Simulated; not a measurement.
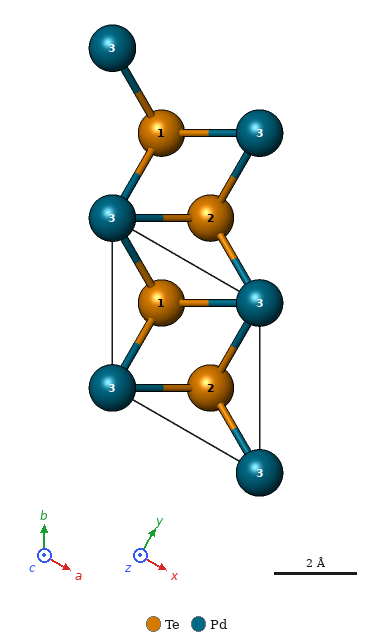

A scan of a crystal of TePd (P6_3/mmc): the cell is strained equally along x and y and separately along z, with the atoms kept at their fractional coordinates. x, y and z are the Cartesian axes of the input. The picture shows the reference cell. A ball-and-stick model of the cell of the calculation, repeated 1 × 2 × 2 with one cell outlined, seen along the c axis.

Method: DFT PBEsol, scalar-relativistic, plane waves, PAW. (plane-wave cutoff 420 eV; k-point mesh 12 × 12 × 8; occupations gaussian; smearing width 0.15 eV; no spin polarisation). Energies (free energies at the smearing named) are counted from the cell as listed in its source, which wasn't relaxed.

```
CELL_PARAMETERS angstrom
4.15210 0.00000 0.00000
-2.07605 3.59582 0.00000
0.00000 0.00000 5.67190
ATOMIC_POSITIONS crystal
Te 0.33333 0.66667 0.25000
Te 0.66667 0.33333 0.75000
Pd 0.00000 0.00000 0.00000
Pd 0.00000 0.00000 0.50000
```

**Predict the energy profile on a grid with rows −0.050, −0.025, 0.000, 0.025, 0.050 and columns −0.050, −0.025, 0.000, 0.025, 0.050 (strain along x and y; strain along z).**

Rows: strain along x and y; columns: strain along z; values in meV/atom.

|  | −0.050 | −0.025 | 0.000 | 0.025 | 0.050 |
| --- | --- | --- | --- | --- | --- |
| −0.050 | 191.6 | 132.4 | 92.9 | 69.3 | 58.9 |
| −0.025 | 75.8 | 38.8 | 19.9 | 15.6 | 23.1 |
| 0.000 | 21.8 | 2.6 | 0.0 | 10.8 | 32.2 |
| 0.025 | 17.3 | 12.5 | 22.9 | 45.5 | 77.7 |
| 0.050 | 52.1 | 59.0 | 79.9 | 111.7 | 152.1 |

In pairs of (strain along x and y; strain along z): the lowest computed point lies at (0.000, 0.000) (0.0 meV/atom), the highest at (−0.050, −0.050) (191.6 meV/atom). The valley is tilted: raising the in-plane strain is made harder by raising the strain along z (cross term 0.58 of the geometric mean of the two curvatures). Over the ranges scanned the energy rises more along the first axis, the in-plane strain. The pressure runs from −12.0 GPa at (0.050, 0.050) to 24.8 GPa at (−0.050, −0.050).

As a map, interpolated between the computed points (dots):

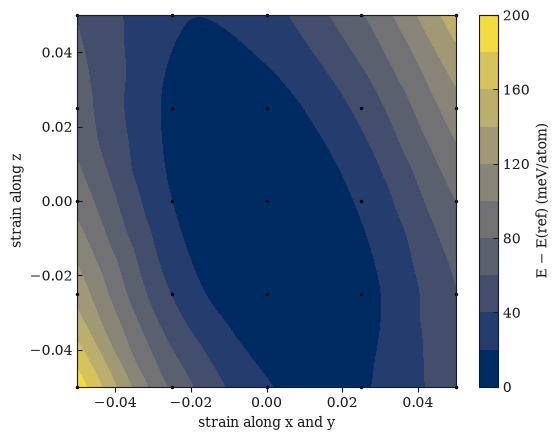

Cost: 25 of the runs behind this (PBEsol single point; inputs of 4 atoms) needed 13 to 19 s of wall time each (median 16 s), on one thread of Arm Neoverse V1. Launch command: `dft run input.yaml --threads 1 --pin off --max-ram 2560MiB --backend cpu --events-out ev --progress --plain --runs-dir out`. The hosts were shared, and the program was a development build.
